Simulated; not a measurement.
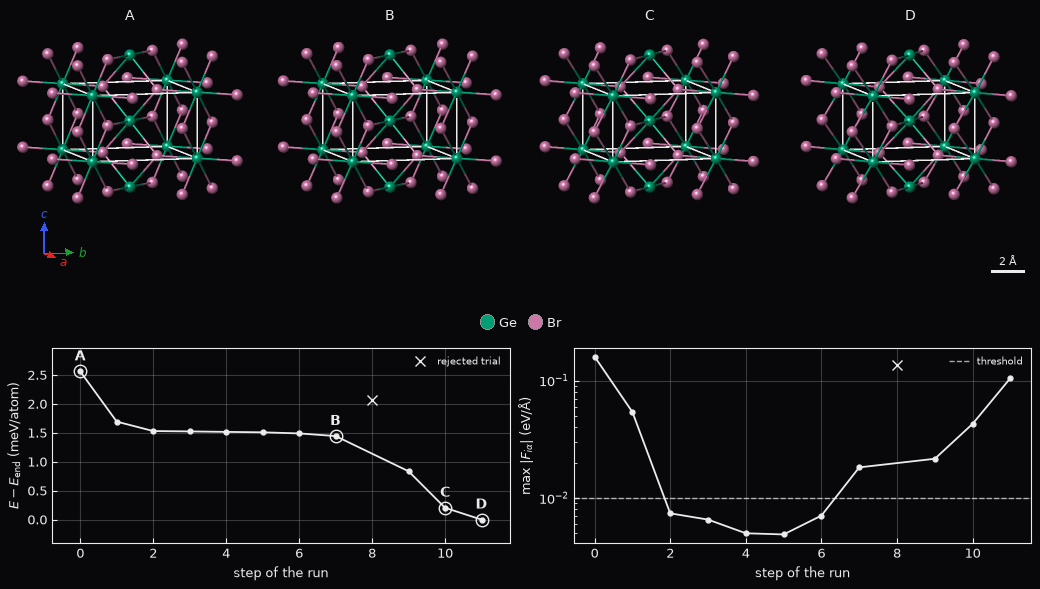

Frames of a relaxation of a crystal of GeBr2 (set up in P1), marked on the history of the run. A ball-and-stick model of the cell of the calculation, seen slightly off an axis.

Theory: DFT PBEsol, scalar-relativistic, plane waves, PAW. (plane-wave cutoff 420 eV; k-point mesh 4 × 4 × 6; occupations gaussian; smearing width 0.05 eV; no spin polarisation; cell and atoms relaxed; force threshold 0.01 eV/Å; at most 80 steps)

Q: Describe the path.

A: The run was cut off at its time limit before the relaxation converged, so the last structure is only a point on the way. The largest move relative to the cell is that of a Br atom, 0.39 Å along [−1 −2 0]. By element the largest moves are Br 0.39 Å, Ge 0.11 Å. The volume changes by −1.2 %, with a 6.617 → 6.713 Å (+1.4 %), b 6.617 → 6.452 Å (−2.5 %), c 4.044 → 4.041 Å (−0.1 %), γ 90.0° → 90.2°. Near-neighbour distances that change, for instance: Br–Ge 2.839 → 2.648 Å, Br–Ge 2.781 → 2.950 Å, Br–Ge 2.730 → 2.855 Å, Br–Ge 2.738 → 2.841 Å. Among the angles between lasting bonds that change: Ge–Br–Ge 95.4° → 90.4°, Br–Ge–Br 95.4° → 90.4°, Br–Ge–Br 180.0° → 176.1°. The space group stays P1 (No. 1). Over 10 accepted moves (11 points after the start) the energy falls by 2.6 meV per atom. Largest force component: 0.16 eV/Å at the start, 0.1 eV/Å at the end. The pressure goes from 0.12 to −0.18 GPa. The line search rejected the trial step at point 8 of the run, counted from 0. From step 0 to 7: Br atoms move most (0.07 Å), energy −1.1 meV per atom. From step 7 to 10: a Br atom moves most (0.19 Å), volume −0.3 %, energy −1.2 meV per atom. From step 10 to 11: a Br atom moves most (0.15 Å), volume −0.8 %, energy −0.2 meV per atom.

```json
{"step": "0", "E − E(0), meV/atom": "0.00", "largest force component, eV/Å": "0.1596", "pressure, GPa": "0.12", "volume, Å³/atom": "29.516", "note": ""}
{"step": "1", "E − E(0), meV/atom": "-0.87", "largest force component, eV/Å": "0.0540", "pressure, GPa": "-0.06", "volume, Å³/atom": "29.552", "note": ""}
{"step": "2", "E − E(0), meV/atom": "-1.03", "largest force component, eV/Å": "0.0074", "pressure, GPa": "-0.01", "volume, Å³/atom": "29.527", "note": ""}
{"step": "3", "E − E(0), meV/atom": "-1.04", "largest force component, eV/Å": "0.0066", "pressure, GPa": "0.00", "volume, Å³/atom": "29.516", "note": ""}
{"step": "4", "E − E(0), meV/atom": "-1.04", "largest force component, eV/Å": "0.0050", "pressure, GPa": "0.01", "volume, Å³/atom": "29.506", "note": ""}
{"step": "5", "E − E(0), meV/atom": "-1.05", "largest force component, eV/Å": "0.0049", "pressure, GPa": "0.01", "volume, Å³/atom": "29.502", "note": ""}
{"step": "6", "E − E(0), meV/atom": "-1.07", "largest force component, eV/Å": "0.0071", "pressure, GPa": "0.02", "volume, Å³/atom": "29.496", "note": ""}
{"step": "7", "E − E(0), meV/atom": "-1.12", "largest force component, eV/Å": "0.0182", "pressure, GPa": "0.02", "volume, Å³/atom": "29.491", "note": ""}
{"step": "8", "E − E(0), meV/atom": "-0.50", "largest force component, eV/Å": "0.1355", "pressure, GPa": "0.03", "volume, Å³/atom": "29.471", "note": "rejected"}
{"step": "9", "E − E(0), meV/atom": "-1.73", "largest force component, eV/Å": "0.0216", "pressure, GPa": "-0.04", "volume, Å³/atom": "29.458", "note": ""}
{"step": "10", "E − E(0), meV/atom": "-2.36", "largest force component, eV/Å": "0.0428", "pressure, GPa": "-0.12", "volume, Å³/atom": "29.408", "note": ""}
{"step": "11", "E − E(0), meV/atom": "-2.56", "largest force component, eV/Å": "0.1050", "pressure, GPa": "-0.18", "volume, Å³/atom": "29.171", "note": ""}
```

The PBEsol cell relaxation behind this (6 atoms in its input) was stopped at its time limit after 8 min of wall time on one thread of Arm Neoverse V1, with a peak memory of 0.51 GiB. Command: `dft run input.yaml --threads 1 --pin off --max-ram 2560MiB --backend cpu --events-out ev --progress --plain --runs-dir out`. The host was shared with other jobs. The program was a development build.
